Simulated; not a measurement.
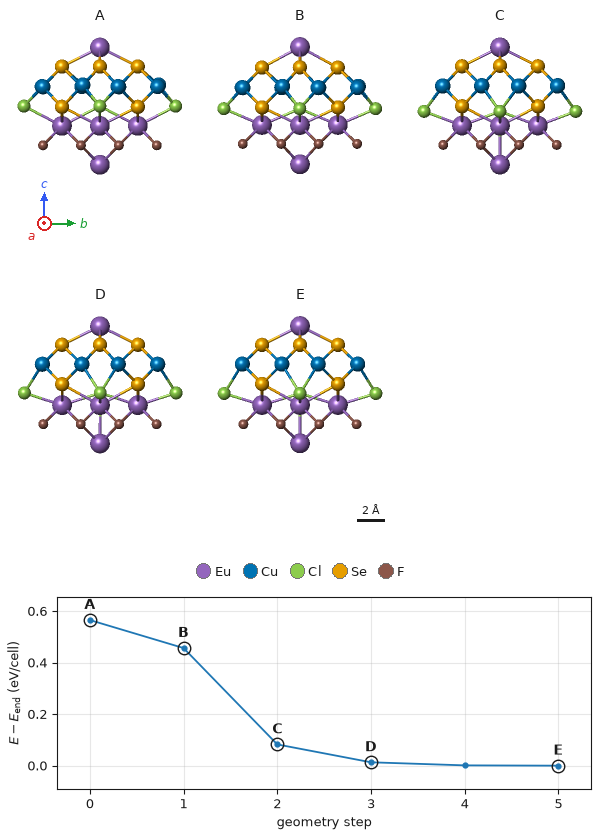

Frames of a relaxation of a defect cell of composition Eu4Cu4Se3ClF4, marked on the history of the run. The picture is a ball-and-stick view of the atoms within 5.8 Å of the atom that moves most (axes of the cell of the calculation (origin shifted)), seen along the a axis.

Atoms near the defect were shaken at random by about 0.05 Å in each direction, so part of the fall in energy undoes that.

The calculation used DFT PBEsol+U, scalar-relativistic, plane waves, PAW. (plane-wave cutoff 420 eV; k-point mesh 3 × 3 × 2; occupations gaussian; smearing width 0.02 eV; mesh shifted by (0, 0, 0.5); U Eu 6.0, Cu 4.0 eV; collinear spin; atoms relaxed in a fixed cell; force threshold 0.03 eV/Å; at most 40 steps)

Question: Describe the path.

Answer: Over 5 geometry steps the energy falls by 0.565 eV per cell of the calculation. The largest force component goes from 1.5 to 0.013 eV/Å. The Cl atom moves most: 0.62 Å along −c. Largest moves by element: Cl 0.62 Å, Cu 0.17 Å, Se 0.14 Å, F 0.04 Å, Eu 0.04 Å. The cell stays as it was. Some distances before and after: Cl–Eu 4.379 → 3.720 Å, Cl–Cu 2.408 → 2.915 Å, Cl–Cu 2.467 → 2.915 Å, Cl–Cu 2.494 → 2.915 Å. Among the angles between lasting bonds that change: Cl–Cu–Se 107.9° → 95.7°, Cl–Cu–Se 107.1° → 95.7°, Cl–Cu–Se 106.5° → 95.7°. Cost: 4.4 min on 8 threads of Arm Neoverse V1 (shared host), peak memory 2.3 GiB. From step 0 to 1: the Cl atom moves most (0.19 Å), energy −0.109 eV per cell of the calculation. From step 1 to 2: the Cl atom moves most (0.20 Å), energy −0.374 eV per cell of the calculation. From step 2 to 3: the Cl atom moves most (0.20 Å), energy −69.4 meV per cell of the calculation. From step 3 to 5: the Cl atom moves most (0.07 Å), energy −13.1 meV per cell of the calculation.

```json
{"step": "0", "E − E(0), meV/atom": "0.00", "largest force component, eV/Å": "1.5211"}
{"step": "1", "E − E(0), meV/atom": "-6.79", "largest force component, eV/Å": "0.9707"}
{"step": "2", "E − E(0), meV/atom": "-30.17", "largest force component, eV/Å": "0.4302"}
{"step": "3", "E − E(0), meV/atom": "-34.51", "largest force component, eV/Å": "0.2173"}
{"step": "4", "E − E(0), meV/atom": "-35.26", "largest force component, eV/Å": "0.0706"}
{"step": "5", "E − E(0), meV/atom": "-35.33", "largest force component, eV/Å": "0.0134"}
```

Limits of the set-up: the k-point mesh may be coarse for a cell with partly filled bands; the periodic images lie only 5.7 Å apart, so the values are limited by the cell's size.
